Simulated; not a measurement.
System: BN, space group F-43m (No. 216).

Starting cell:
```
CELL_PARAMETERS angstrom
0.00000 1.81233 1.81233
1.81233 0.00000 1.81233
1.81233 1.81233 0.00000
ATOMIC_POSITIONS crystal
B 0.00000 0.00000 0.00000
N 0.25000 0.25000 0.25000
```

Method: optical phonons of an insulator on the approach to the zone centre along x, y and z with the field of polar modes, imaginary frequencies are negative; plane waves with PAW datasets. Level: PBE, no spin polarisation.

- wave cutoff: 420 eV
- k mesh: 12×12×12
- occupations: fixed
- pressure: 0 GPa

Describe the result: the polar optical modes, transverse and longitudinal, approaching the zone centre along x.

The transverse (TO, twofold) lines lie at 1026.5 and the longitudinal (LO) ones at 1261.6 cm⁻¹, the same along x, y and z by the cubic symmetry.

```json
{"at": "x", "frequency (cm⁻¹)": "1026.5", "degeneracy": "2", "dipole strength ((D/Å)²/amu)": "27.7"}
{"at": "x", "frequency (cm⁻¹)": "1261.6", "degeneracy": "1", "dipole strength ((D/Å)²/amu)": "13.9"}
```

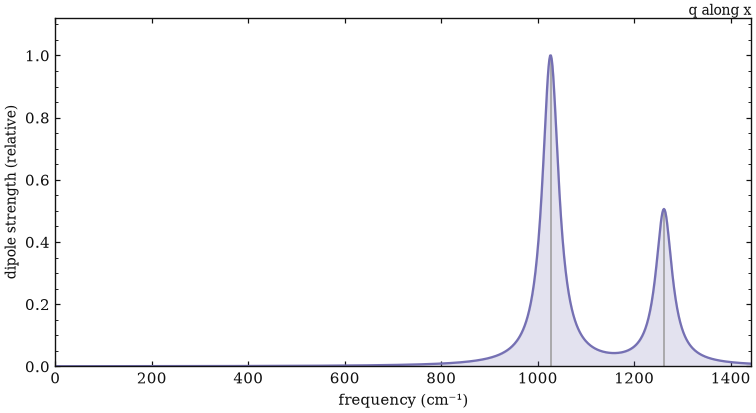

Lines are broadened by Lorentzians of 41 cm⁻¹ full width; the spectrum is scaled to its strongest line.
